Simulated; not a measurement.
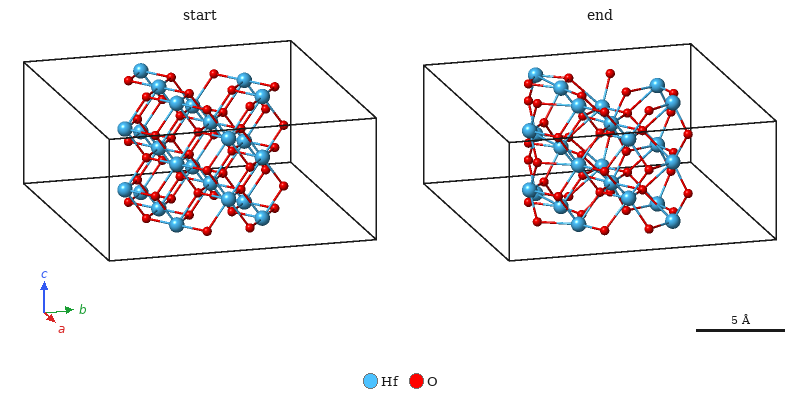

The structure of a wire of composition HfO$_{2}$ before (left) and after (right) a relaxation, at one scale.

A ball-and-stick model of the 2 repeat of the cell, with the vacuum cut short (origin shifted), seen slightly off an axis.

Case: wire along [1 1 0], 27 atoms a period.

Level of theory: DFT PBE, scalar-relativistic, plane waves, PAW. (plane-wave cutoff 420 eV; k-point mesh 1 × 1 × 9; occupations gaussian; smearing width 0.05 eV; no spin polarisation; cell relaxed at fixed a, b, alpha, beta, gamma; force threshold 0.02 eV/Å; at most 45 steps)

### Summarise the run.

The run was cut off at its time limit before the relaxation converged, so the last structure is only a point on the way. The energy falls by 11.591 eV per cell of the calculation in 16 geometry steps. The largest force component goes from 6.9 to 1.4 eV/Å. The largest move relative to the centre of the atoms is that of an O atom, 1.95 Å. Largest moves by element: O 1.95 Å, Hf 0.88 Å. Along the periodic axis the drawn cell goes c 7.209 → 7.021 Å (−2.6 %). Some distances before and after: Hf–O 2.207 → 4.414 Å, Hf–O 2.207 → 3.692 Å, Hf–O 2.207 → 3.531 Å, Hf–O 2.207 → 3.494 Å. Near contacts open, among them: Hf–O (2.21 → 3.49 Å), Hf–O (2.21 → 3.53 Å), Hf–O (2.21 → 3.69 Å), Hf–O (2.21 → 4.41 Å). Among the angles between lasting bonds that change: Hf–O–Hf 109.5° → 149.5°, O–Hf–O 70.5° → 109.2°, O–Hf–O 180.0° → 142.4°. Cost: 29 min on 4 threads of Arm Neoverse V2, on a shared host, peak memory 4.5 GiB.
